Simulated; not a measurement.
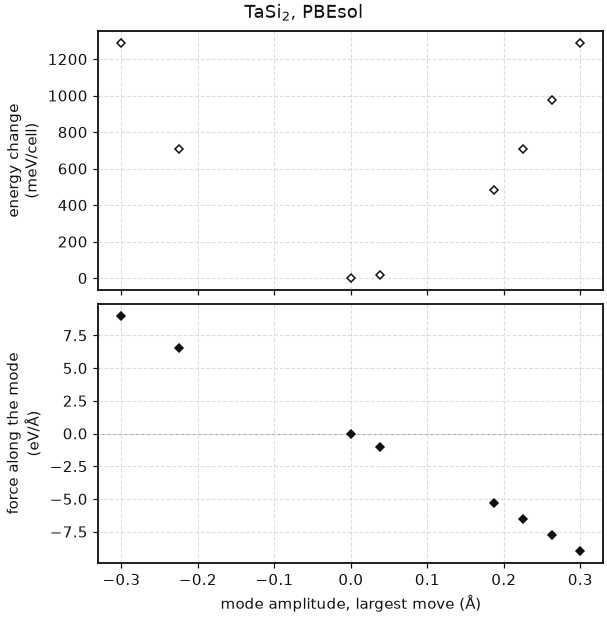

The picture above shows the energy change and force along the mode against mode amplitude for TaSi₂, space group P6_222 (No. 180).

Starting cell:
```
CELL_PARAMETERS angstrom
4.76086 0.00000 0.00000
-2.38043 4.12303 0.00000
0.00000 0.00000 6.55578
ATOMIC_POSITIONS crystal
Ta 0.50000 0.00000 0.50000
Ta 0.50000 0.50000 0.83333
Ta 0.00000 0.50000 0.16667
Si 0.15927 0.31854 0.50000
Si 0.84073 0.15927 0.83333
Si 0.68146 0.84073 0.16667
Si 0.84073 0.68146 0.50000
Si 0.15927 0.84073 0.83333
Si 0.31854 0.15927 0.16667
```

Displacement pattern for amplitude 1 (x, y, z for each atom, in the order of the cell):
```json
{"atom": "Ta1", "x": "0.00", "y": "1.00", "z": "0.00"}
{"atom": "Ta2", "x": "0.87", "y": "-0.50", "z": "0.00"}
{"atom": "Ta3", "x": "-0.87", "y": "-0.50", "z": "0.00"}
{"atom": "Si4", "x": "0.00", "y": "0.76", "z": "0.00"}
{"atom": "Si5", "x": "0.66", "y": "-0.38", "z": "0.00"}
{"atom": "Si6", "x": "-0.66", "y": "-0.38", "z": "0.00"}
{"atom": "Si7", "x": "0.00", "y": "0.76", "z": "0.00"}
{"atom": "Si8", "x": "0.66", "y": "-0.38", "z": "0.00"}
{"atom": "Si9", "x": "-0.66", "y": "-0.38", "z": "0.00"}
```

Computed with an electronic-structure code: a normal mode of the cell frozen into a crystal at growing amplitude, by plane-wave density functional theory with PAW datasets, free energies less that of the undisturbed cell; scalar-relativistic. Level: PBEsol, no spin polarisation.

wave cutoff 420 eV; k mesh 12×12×6; occupations Gaussian; smearing width 0.15 eV; k shift (0, 0, 0) (mesh steps); start relaxed.

The points at mode amplitude −0.225, −0.075, 0.15 and 0.3 follow from computed ones by symmetry.

The points at mode amplitude −0.1500 Å, −0.0750 Å, 0.0750 Å, 0.1125 Å and 0.1500 Å are left out of the plot. What values does the calculation give there?

| mode amplitude, largest move (Å) | energy change (meV/cell) | force along the mode (eV/Å) |
| --- | --- | --- |
| −0.1500 | 307.5 | 4.2 |
| −0.0750 | 76.0 | 2.0 |
| 0.0750 | 76.0 | −2.0 |
| 0.1125 | 171.8 | −3.1 |
| 0.1500 | 307.5 | −4.2 |

Timing: 9 of the runs behind this (PBEsol single point; inputs of 9 atoms) took 9.9 to 16 s of wall time each (median 11 s), on 2 threads of Arm Neoverse V2 or Intel Xeon 6975P-C (Granite Rapids). Launch command: `dft run input.yaml --threads 2 --pin off --max-ram 5120MiB --backend cpu --events-out ev --progress --plain --runs-dir out`. The hosts were shared, and the program was a development build.
